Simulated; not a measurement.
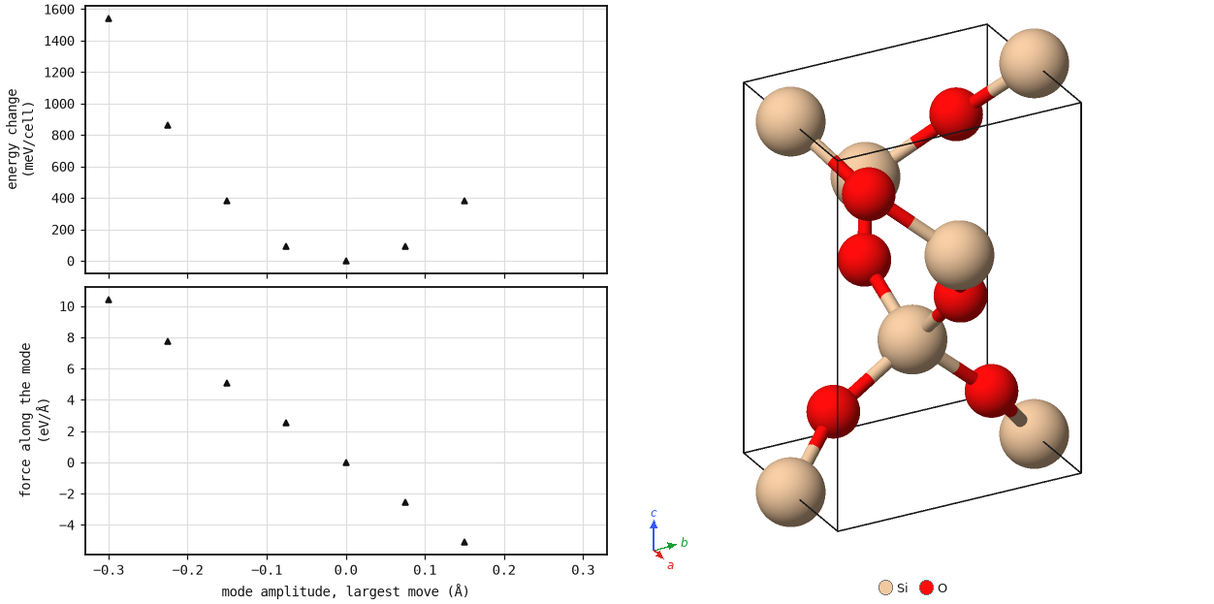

Plotted: energy change and force along the mode against mode amplitude for SiO₂, space group P6_222 (No. 180). The cell is drawn beside the plot.

The given structure:
```
CELL_PARAMETERS angstrom
5.07972 0.00000 0.00000
-2.53986 4.39916 0.00000
0.00000 0.00000 5.55901
ATOMIC_POSITIONS crystal
Si 0.50000 0.00000 0.00000
Si 0.50000 0.50000 0.33333
Si 0.00000 0.50000 0.66667
O 0.41546 0.20773 0.16667
O 0.20773 0.41546 0.50000
O 0.79227 0.20773 0.83333
O 0.58454 0.79227 0.16667
O 0.79227 0.58454 0.50000
O 0.20773 0.79227 0.83333
```

Displacement pattern for amplitude 1 (x, y, z for each atom, in the order of the cell):
| atom | x | y | z |
| --- | --- | --- | --- |
| Si1 | 0.00 | 0.00 | 0.07 |
| Si2 | 0.00 | 0.00 | −0.01 |
| Si3 | 0.00 | 0.00 | −0.06 |
| O4 | 0.50 | −0.25 | 0.68 |
| O5 | −0.56 | 0.18 | −0.81 |
| O6 | 0.47 | −0.17 | 0.13 |
| O7 | −0.50 | 0.25 | 0.68 |
| O8 | 0.56 | −0.18 | −0.81 |
| O9 | −0.47 | 0.17 | 0.13 |

Computed with an electronic-structure code: a normal mode of the cell frozen into a crystal at growing amplitude, by plane-wave density functional theory with PAW datasets, free energies less that of the undisturbed cell; scalar-relativistic. Level: PBEsol, no spin polarisation.

- wave cutoff: 420 eV
- k mesh: 6×6×4
- occupations: Gaussian
- smearing width: 0.05 eV
- k shift: (0, 0, 0) (mesh steps)
- start: relaxed

The points at mode amplitude 0.2250 Å, 0.2625 Å and 0.3000 Å are left out of the plot. What values does the calculation give there?

```json
{"mode amplitude, largest move (Å)": "0.2250", "energy change (meV/cell)": "861.9", "force along the mode (eV/Å)": "-7.8"}
{"mode amplitude, largest move (Å)": "0.2625", "energy change (meV/cell)": "1180.0", "force along the mode (eV/Å)": "-9.2"}
{"mode amplitude, largest move (Å)": "0.3000", "energy change (meV/cell)": "1551.9", "force along the mode (eV/Å)": "-10.7"}
```

Run times: 10 of the runs behind this (PBEsol single point; inputs of 9 atoms) needed 4 to 17 s of wall time each (median 12 s), on 2 threads of Arm Neoverse V1. Launch command: `dft run input.yaml --threads 2 --pin off --max-ram 5120MiB --backend cpu --events-out ev --progress --plain --runs-dir out`. The hosts were shared with other jobs. The program was a development build.
